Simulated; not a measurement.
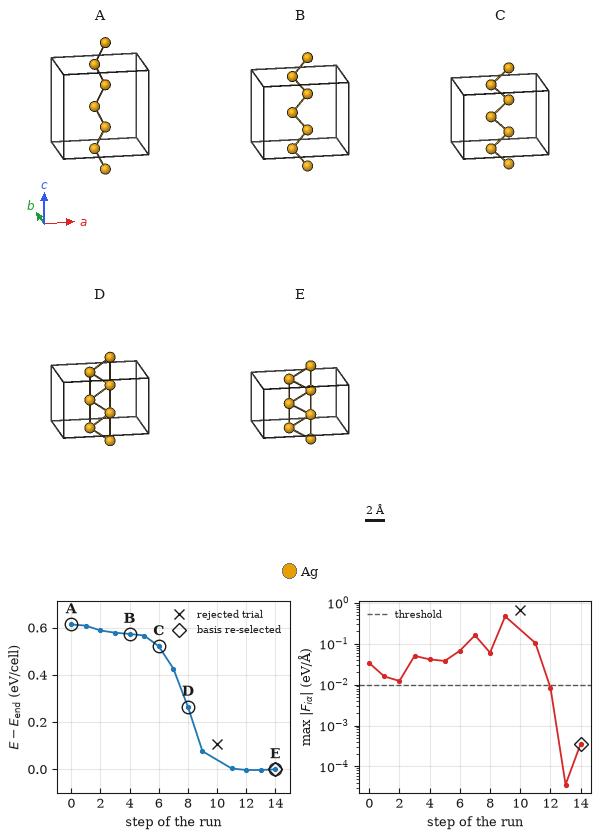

Frames of a relaxation of a wire of composition Ag, marked on the history of the run. A ball-and-stick model of the 2 repeat of the cell, with the vacuum cut short, seen slightly off an axis.

Case: zigzag chain of atoms.

Computed with DFT PBE, scalar-relativistic, plane waves, PAW.

The input:
```yaml
crystal:
  lattice:
    - [10.2, 0.0, 0.0]
    - [0.0, 9.3, 0.0]
    - [0.0, 0.0, 4.75336712]
  atoms:
    - { symbol: Ag, position: [0.441747952, 0.5, 0.0], spin: 0.5 }
    - { symbol: Ag, position: [0.558252048, 0.5, 0.5], spin: 0.5 }
basis:
  ecutwfc: 420
kpoints:
  mp_grid: { grid: [1, 1, 14] }
hamiltonian:
  xc: pbe
scf:
  occupations: { method: gaussian, width: 0.05 }
output:
  forces: true
  stress: true
  eigenvalues: true
  populations: true
  write_density: true
  write_potential: true
  elf: true
  volumetric_format: npy
magnetization:
  spin_polarized: true
relax:
  adjacent_minimum: "off"
  f_tol: 0.01
  max_steps: 45
  cell: { fix: [a, b, alpha, beta, gamma], stress_tol: 0.03 }
```

Command:
```bash
dft run input.yaml --threads 2 --pin off --max-ram 5120MiB --backend cpu --events-out ev --progress --plain --runs-dir out
```

Q: Describe the path.

A: The largest moves relative to the structure's centre, 0.60 Å, are those of Ag1 and Ag2. Along the periodic axis the drawn cell goes c 9.507 → 5.495 Å (−42.2 %). Near-neighbour distances that change, for instance: Ag1–Ag1 4.753 → 2.748 Å, Ag1–Ag2 2.657 → 2.750 Å. New near contacts form: Ag1–Ag1 (4.75 → 2.75 Å), Ag2–Ag2 (4.75 → 2.75 Å). Among the angles between lasting bonds that change: Ag2–Ag1–Ag2 126.9° → 60.0°. Over 12 accepted moves (14 points after the start) the energy falls by 0.614 eV per cell of the calculation. Largest force component: 0.034 eV/Å at the start, 0.00036 eV/Å at the end. The line search rejected the trial step at point 10 of the run, counted from 0. At 1 point the geometry stayed and the basis and grid were re-selected for the new cell (energy shift of 3.1 meV per cell of the calculation at most each time). The program noted that the starting moments weren't kept. The run may lie on a higher electronic state than the lowest, so the end point isn't shown to be the ground-state structure. Energy changes below include the shifts from bases selected anew. From step 0 to 4: Ag atoms move most (0.24 Å), energy −40.5 meV per cell of the calculation. From step 4 to 6: Ag atoms move most (0.14 Å), energy −52.3 meV per cell of the calculation. From step 6 to 8: Ag atoms move most (0.14 Å), energy −0.256 eV per cell of the calculation. From step 8 to 14: Ag atoms move most (0.07 Å), energy −0.265 eV per cell of the calculation.

```
step  E − E(0), meV/atom  largest force component, eV/Å                      note
   0                0.00                         0.0337                          
   1               -2.71                         0.0158                          
   2              -12.88                         0.0123                          
   3              -17.65                         0.0503                          
   4              -20.25                         0.0414                          
   5              -23.57                         0.0378                          
   6              -46.41                         0.0671                          
   7              -93.50                         0.1601                          
   8             -174.56                         0.0602                          
   9             -268.77                         0.4644                          
  10             -254.33                         0.6705                  rejected
  11             -305.22                         0.1038                          
  12             -308.55                         0.0084                          
  13             -308.57                         0.0000                          
  14             -307.02                         0.0004  same geometry, new basis
```

Limits of the set-up: the k-point mesh may be coarse for a cell with partly filled bands.

The PBE cell relaxation behind this (2 atoms in its input) took 2 min on 2 threads of Arm Neoverse V2. The host was shared, and the program was a development build.
